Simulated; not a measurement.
**Ir (Fm-3m): relaxations under a series of pressures**

How does Ir (Fm-3m) give way under pressure? The task is relaxations under a series of pressures, for Ir (Fm-3m).

The COD entry's cell or inner coordinates are ideal or old and differ from later refinements, so a difference from it is no clean test against experiment.

Computed with the Python package of the program. Level of theory: DFT r2SCAN, plane waves, PAW.

**What is known from experiment.**

Iridium (fcc metal, Fm-3m): electronic spectra and dielectric response

Iridium is a face-centred cubic metal held together largely by a broad, partly filled 5d band that crosses the Fermi level, so its low-energy optical response joins free-carrier and interband parts. Reflectivity of a sputtered polycrystalline film on oxidised silicon at room temperature, analysed by Kramers–Kronig transformation and Drude–Lorentz fitting, gives a bound-charge dielectric constant at zero frequency of 48 ± 10 [3]. This excludes the Drude term and corresponds to the interband part of a calculated response. Because the crystal is cubic, the film gives the same optical information as a single crystal [3]. The interband absorption peaks include those at 1.0, 1.9, 3.1 and 4.2 eV; they are assigned to transitions from occupied to empty 5d bands with the help of a calculated density of states [3].

Valence-band photoemission on iridium powder places the d-band centre at −3.99 eV relative to the Fermi level [4]. The spectrum samples occupied states only, so a centre taken over the whole d band would lie higher.

The empty 5d states appear at the L₃ edge. The fitted white-line maximum of a powder at room temperature is at 11218.1 ± 0.1 eV [1], while the first derivative for a metal foil gives a threshold of 11215.8 eV [2]. The two mark different points of the edge and need not coincide.

For the metallic component of the 4f₇/₂ and 4f₅/₂ core levels, photoemission gives about 61.0 and 64.0 eV in an anodised Ir(Ni) film on glassy carbon [5], and 60.8 and 63.8 eV in a partly oxidised film grown by atomic layer deposition on NiO/Ni/ZrO₂/n-Si [6]. The spin-orbit splitting is 3.0 eV in both.

Sources

[1] "Spin-Orbit Coupling in Iridium-Based 5d Compounds Probed by X-ray Absorption Spectroscopy" (2012, arXiv:1205.6540)
[2] "Iridium Single Atoms to Nanoparticles: Nurturing the Local Synergy with Cobalt‐Oxide Supported Palladium Nanoparticles for Oxygen Reduction Reaction" (2024, doi:10.1002/advs.202404076)
[3] "Dielectric constants of Ir, Ru, Pt, and IrO2: Contributions from bound charges" (2006, arXiv:cond-mat/0607027)
[4] "Sub-10-nm-sized Au@AuxIr1−x metal-core/alloy-shell nanoparticles as highly durable catalysts for acidic water splitting" (2024, doi:10.1093/nsr/nwae056)
[5] "Oxygen Evolution Reaction at IrO2/Ir(Ni) Film Electrodes Prepared by Galvanic Replacement and Anodization: Effect of Precursor Ni Film Thickness" (2019, doi:10.3390/molecules24112095)
[6] "Atomically dispersed iridium catalysts on silicon photoanode for efficient photoelectrochemical water splitting" (2023, doi:10.1038/s41467-023-36335-0)

This is context; the session makes no direct comparison.

**1. Starting point**

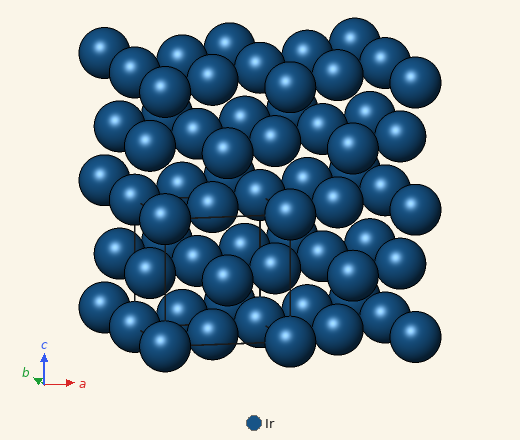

The starting structure, viewed slightly off an axis; iridium blue. 2×2×2 cells are drawn. The cell is the conventional one. Atoms on cell faces are repeated.

No structure file is read: the coordinates are typed or built in the script.

**2. The code**

Input file compress_ir.py:

```python
"""Cell of Ir under pressure."""

import dft as az
import numpy as np
import pandas as pd

FILLING = "Marzari-Vanderbilt"
XC = "r2scan"
KGRID = (12, 12, 12)

def edges_and_angles(cell):
    cell = np.asarray(cell)
    a, b, c = np.linalg.norm(cell, axis=1)
    cosines = cell[1] @ cell[2] / (b * c), cell[0] @ cell[2] / (a * c), cell[0] @ cell[1] / (a * b)
    return (a, b, c, *np.degrees(np.arccos(cosines)))

vectors = np.array([
    [0.0, 1.9156, 1.9156],
    [1.9156, 0.0, 1.9156],
    [1.9156, 1.9156, 0.0],
])
system = az.Lattice.of(vectors).atom("Ir", (0.0, 0.0, 0.0))

calculation = (
    system.calculation()
    .occupations(FILLING)
    .pseudopotentials("paw")
    .functional(XC)
    .kpoints(*KGRID)
)

# H = F + PV, with 1 GPa A^3 = 1/160.21766 eV
rows = []
for pressure in [-2, 0, 2, 5, 10]:
    res = calculation.relax(cell=True, pressure=pressure, force_tolerance=0.005, max_steps=100).run()
    cell = res.lattice.cell_ang
    n_atoms = len(res.lattice.sites)
    volume = abs(np.linalg.det(cell)) / n_atoms
    enthalpy = res.report["free_energy_ev"] / n_atoms + pressure * volume / 160.21766
    rows.append((pressure, volume, enthalpy, *edges_and_angles(cell)))
    print(f"{pressure} GPa done: {volume:.4f} A^3/atom")

table = pd.DataFrame(rows, columns=["P_GPa", "V_A3_atom", "H_eV_atom", "a", "b", "c", "alpha", "beta", "gamma"])
print(table.round(4).to_string(index=False))
p, v = np.array([row[0] for row in rows], float), np.array([row[1] for row in rows])
print("mean bulk modulus between rows (GPa):", np.round(-np.diff(p) / np.diff(np.log(v)), 1))
```

**3. Launch**

Started as:

```sh
$ python compress_ir.py
```

The program printed:

```text
DeckWarning: basis.ecutwfc = 500 eV, auto-derived from the records' recommended cutoffs: set by Ir (their level for a meta-GGA)
-2 GPa done: 14.2616 A^3/atom
0 GPa done: 14.1854 A^3/atom
2 GPa done: 14.1125 A^3/atom
5 GPa done: 14.0063 A^3/atom
10 GPa done: 13.8381 A^3/atom
 P_GPa  V_A3_atom   H_eV_atom      a      b      c  alpha  beta  gamma
    -2    14.2616 -11948.9189 2.7220 2.7220 2.7220   60.0  60.0   60.0
     0    14.1854 -11948.7414 2.7172 2.7172 2.7172   60.0  60.0   60.0
     2    14.1125 -11948.5648 2.7125 2.7125 2.7125   60.0  60.0   60.0
     5    14.0063 -11948.3015 2.7057 2.7057 2.7057   60.0  60.0   60.0
    10    13.8381 -11947.8671 2.6948 2.6948 2.6948   60.0  60.0   60.0
mean bulk modulus between rows (GPa): [373.4 388.3 397.1 413.8]
```

(Warnings from the package without file and line.)

Run time: 41 s. Hardware: 1 thread of Intel Xeon Platinum 8259CL at 2.50GHz (Skylake/Cascade Lake), shared host; peak memory 0.47 GiB.

**4. The engine's runs**

The 5 runs, in the order started:

| run | pressure asked (GPa) | energy from run 2 (meV/atom) | final volume (Å³/atom) | pressure (GPa) | SCF cycles in all | CPU time (s) |
| --- | --- | --- | --- | --- | --- | --- |
| 1 | -2 | 0.47 | 14.26 | -2.00 | 30 | 8.6 |
| 2 | 0 | 0.00 | 14.19 | 0.00 | 28 | 8.3 |
| 3 | 2 | 0.45 | 14.11 | 1.98 | 24 | 6.7 |
| 4 | 5 | 2.75 | 14.01 | 4.98 | 24 | 6.8 |
| 5 | 10 | 10.58 | 13.84 | 10.00 | 29 | 8.4 |

Energies are free energies F = E - TS of the smeared occupations. 

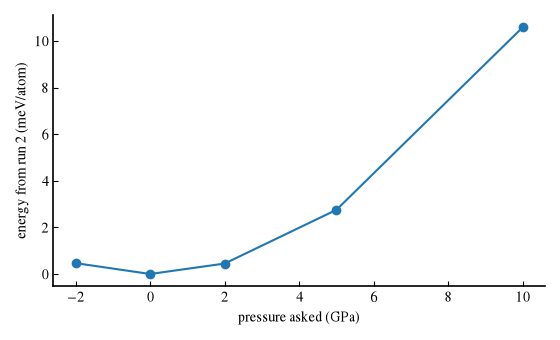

Energy against pressure asked; lines join the points.

**5. How the relaxation of run 1 went**

Relaxation path:

```
step  E - E(step 1) (eV/cell)  largest force component (eV/Å)  pressure (GPa)  volume (Å³)
   1                   0.0000                          0.0000            3.48        14.06
   2                   0.0141                          0.0000          -10.68        14.62
   3                  -0.0006                          0.0000           -2.27        14.27
   4                  -0.0007                          0.0000           -2.01        14.26
   5                  -0.0009                          0.0000           -2.00        14.26
```

Step 1 is the start. Step 5 repeats the geometry before it on a plane-wave basis chosen anew for that cell, so its energy need not be comparable with the rows above. Step 2 was tried and not accepted.

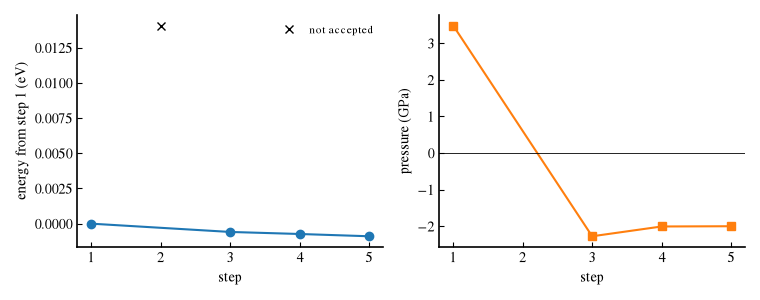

Energy and pressure along the relaxation.

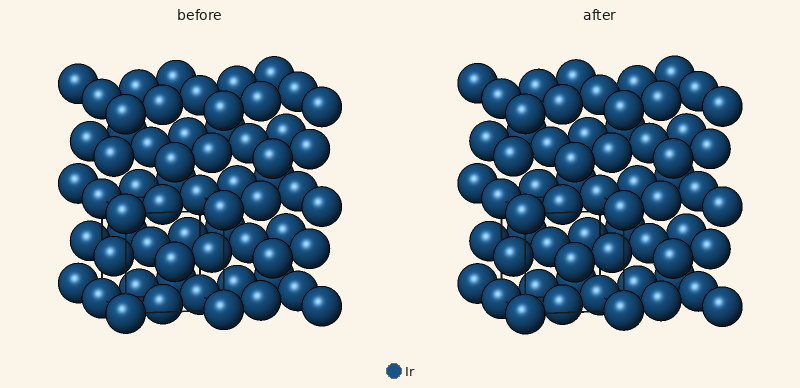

Before and after, at one scale. The change is too small to see at this scale.

Lengths and angles in the start's conventional setting:

«Before» is this run's own start.

|  | before | after | change |
| --- | --- | --- | --- |
| a (Å) | 3.831 | 3.850 | +0.5 % |
| b (Å) | 3.831 | 3.850 | +0.5 % |
| c (Å) | 3.831 | 3.850 | +0.5 % |
| volume (Å³/atom) | 14.06 | 14.26 | +1.4 % |
| shortest distance (Å) | 2.709 | 2.722 | +0.5 % |
| space group (0.01 Å) | Fm-3m | Fm-3m | same |

Forces and stress were held to the start's 48 operations: a distortion of lower symmetry was not tested.

Under a set pressure the enthalpy E + pV is minimised, so E itself may rise.

**6. How the relaxation of run 5 went**

Relaxation path:

```
step  E - E(step 1) (eV/cell)  largest force component (eV/Å)  pressure (GPa)  volume (Å³)
   1                   0.0000                          0.0000            3.48        14.06
   2                   0.0548                          0.0000           24.67        13.41
   3                   0.0082                          0.0000            9.59        13.85
   4                   0.0091                          0.0000           10.01        13.84
   5                   0.0092                          0.0000           10.00        13.84
```

Step 1 is the start. Step 5 repeats the geometry before it on a plane-wave basis chosen anew for that cell, so its energy need not be comparable with the rows above. Step 2 was tried and not accepted.

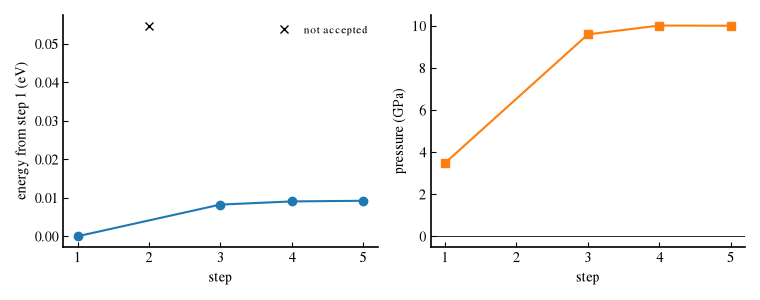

Energy and pressure along the relaxation.

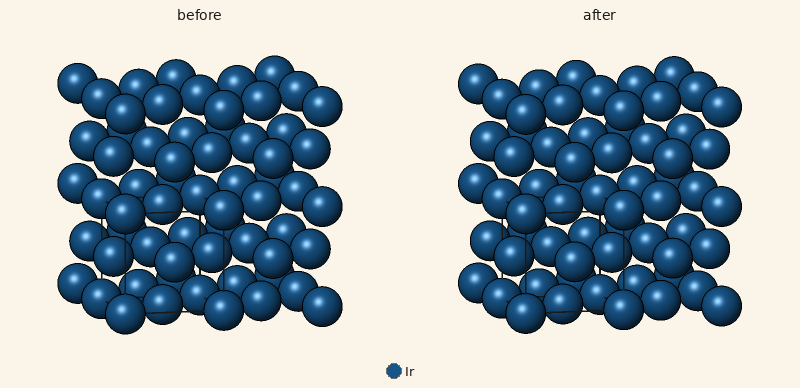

The structure before (left) and after (right) the relaxation, drawn at the same scale. The change is too small to see at this scale.

Lengths and angles in the start's conventional setting:

«Before» is this run's own start.

|  | before | after | change |
| --- | --- | --- | --- |
| a (Å) | 3.831 | 3.811 | -0.5 % |
| b (Å) | 3.831 | 3.811 | -0.5 % |
| c (Å) | 3.831 | 3.811 | -0.5 % |
| volume (Å³/atom) | 14.06 | 13.84 | -1.6 % |
| shortest distance (Å) | 2.709 | 2.695 | -0.5 % |
| space group (0.01 Å) | Fm-3m | Fm-3m | same |

The run keeps the 48 symmetry operations of the start, so it could not have lowered the symmetry.

Under a set pressure the enthalpy E + pV is minimised, so E itself may rise.

**7. Results**

| quantity | value |
| --- | --- |
| bulk modulus between neighbouring pressures | 373.4 to 413.8 GPa |
| runs compared | 5 |
| range of energy | 10.58 meV/atom |

What this shows: The crystal stiffens as it is compressed. The volume falls from 14.26 Å³ an atom at -2 GPa to 13.84 at 10 GPa, by 3.0 %. Between -2 and 0 GPa, -V dP/dV is about 373 GPa, a mean over that step. In run 1, the volume grew by 1.4 % over 2 moves under the -2 GPa asked, and the space group stayed Fm-3m. In run 5, the volume shrank by 1.6 % over 2 moves under the 10 GPa asked, and the space group stayed Fm-3m. What to keep in mind:
- At a fixed pressure a relaxation lowers the enthalpy F + PV, while F alone can rise.
- The mesh is modest for a metal, so energies can be off by several to tens of meV an atom and pressures by half a GPa or more; differences at equal mesh fare better.
- Edges and angles that the script prints are those of the cell as typed, here a primitive one.
- Of the deposited cell: the entry's cell lengths or inner coordinates differ somewhat from later room-temperature determinations.
- Spin-orbit coupling, which matters for elements this heavy, is left out.
- Symmetry holds the cell in this phase, so another phase that may be stable under pressure is not reached.
